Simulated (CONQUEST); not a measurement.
**A series of single points on HfN**

System: HfN (Fm-3m, 4 atoms in the cell).
Method: Kohn-Sham DFT of a periodic cell, PBEsol, PseudoDojo NC PBEsol, no spin polarisation (CONQUEST 1.3).

The 7 runs differ only in the geometry, by an even scaling of the cell at fixed fractional positions. The structure derives from an entry of the Crystallography Open Database.

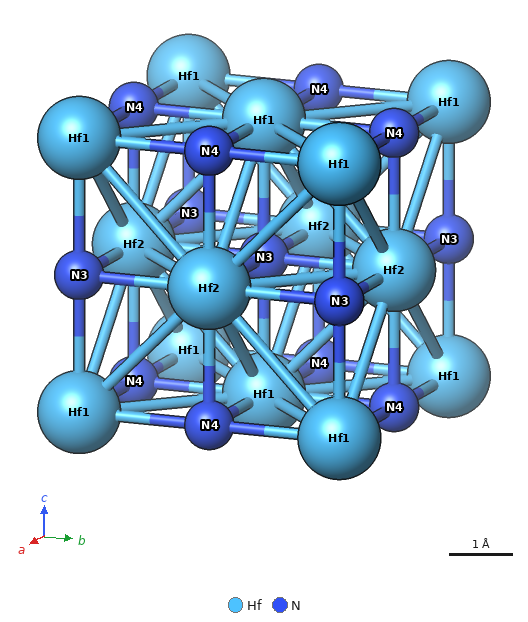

Figure 1. The structure of run 4 (ball-and-stick view of the cell 2 times as large as that of the calculation, set on its symmetry axes, seen slightly off an axis; atoms are numbered from 1 in the order of the input). An atom can appear more than once, as a periodic image.

**Input of run 4**
```
IO.Title HfN
IO.Coordinates coords.dat
IO.FractionalAtomicCoords T
IO.Iprint 2
IO.Iprint_init 1
General.NumberOfSpecies 2
General.PseudopotentialType hamann
AtomMove.TypeOfRun static
AtomMove.FullStress T
Grid.PointsAlongX 36
Grid.PointsAlongY 36
Grid.PointsAlongZ 48
DM.SolutionMethod diagon
Diag.MPMesh T
Diag.GammaCentred T
Diag.MPMeshX 8
Diag.MPMeshY 8
Diag.MPMeshZ 6
Diag.kT 0.00183747
minE.SCTolerance 1e-6
SC.MaxIters 100
IO.AtomChargeOutput T
%block ChemicalSpeciesLabel
1 178.490 Hf
2 14.010 N
%endblock
```

Command:
```bash
OMP_NUM_THREADS=1 Conquest
```

Lattice vectors (Å) and fractional positions of run 4:
```
   3.190466    0.000000    0.000000
   0.000000    3.190466    0.000000
   0.000000    0.000000    4.512000
Hf  0.000000  0.000000  0.000000
Hf  0.500000  0.500000  0.500000
N   0.000000  0.000000  0.500000
N   0.500000  0.500000  0.000000
```

Run 3 has the same physical settings and fractional positions; its lattice vectors (Å) are:
```
   3.169053    0.000000    0.000000
   0.000000    3.169053    0.000000
   0.000000    0.000000    4.481717
```

**Results, with one run withheld**

| run | volume per atom (Å³) | free energy per atom, from the lowest run given (meV) | pressure (GPa) |
| --- | --- | --- | --- |
| 1 | 10.793 | 33.99 | 18.84 |
| 2 | 11.023 | 12.04 | 11.81 |
| 3 | 11.252 | ? | ? |
| 4 | 11.482 | 0.00 | −2.54 |
| 5 | 11.712 | 6.49 | −6.91 |
| 6 | 11.941 | 20.05 | −11.85 |
| 7 | 12.171 | 40.06 | −16.04 |

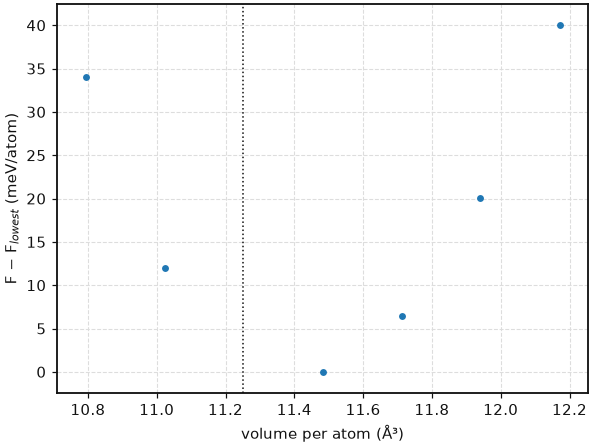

Figure 2. Free energy per atom of the runs given; the dotted line marks run 3.

Fit the runs given and predict run 3.

A cubic polynomial in V^(−2/3) (the Birch–Murnaghan form), fitted to the 6 runs given, misses them by at most 0.17 meV per atom. With x = V^(−2/3) − 0.19624 Å⁻², it reads F = 0.12274 − 1355.1 x + 5.9672e+05 x² + 3.3509e+06 x³ (meV per atom). At run 3 it gives 1.31 meV per atom, and the run itself gives 1.14. The slope of the fit gives a pressure −dF/dV of 4.16 GPa there, and the run prints 3.52 GPa. The two needn't agree exactly: the fit is approximate, and the printed stress carries an error of its own. The fit has its minimum at 11.405 Å³ per atom, where V d²F/dV² gives 296 GPa: the bulk modulus at this level, since symmetry fixes the shape and the positions.

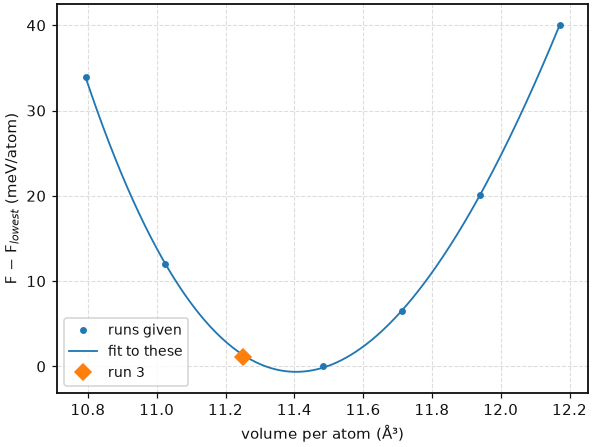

Figure 3. The fit and the withheld run.

**Some lines of the output (run 3)**
```
[...]
          DFT Total Energy                 :      -133.675138417948205 Ha
          Free Energy (E-TS)               :      -133.676091760438396 Ha
          DFT Total Energy                 :      -133.674605636153274 Ha
          Free Energy (E-TS)               :      -133.675727412127458 Ha
          DFT Total Energy                 :      -133.675255525068309 Ha
          Free Energy (E-TS)               :      -133.675725407217186 Ha
          DFT Total Energy                 :      -133.675258330256952 Ha
          Free Energy (E-TS)               :      -133.675724934219318 Ha
          DFT Total Energy                 :      -133.675259558732847 Ha
          Free Energy (E-TS)               :      -133.675725015811111 Ha
          DFT Total Energy                 :      -133.675259692997429 Ha
      | Free Energy as E-TS      =      -133.675725015811111 Ha
      |* DFT total energy        =      -133.675259692997429 Ha
    force: Average pressure:      3.51737881 GPa
```

Notes: Spin–orbit coupling is left out, which matters for Hf. With a small basis of atomic orbitals these values can differ much from converged plane-wave results.

Timing: 7 timed runs behind this (PBEsol equation of state) took 4.8 to 5.4 min of wall time each (median 5 min), on one thread of Intel Xeon Platinum 8259CL (Skylake/Cascade Lake). The hosts were shared with other jobs, which can slow a run.
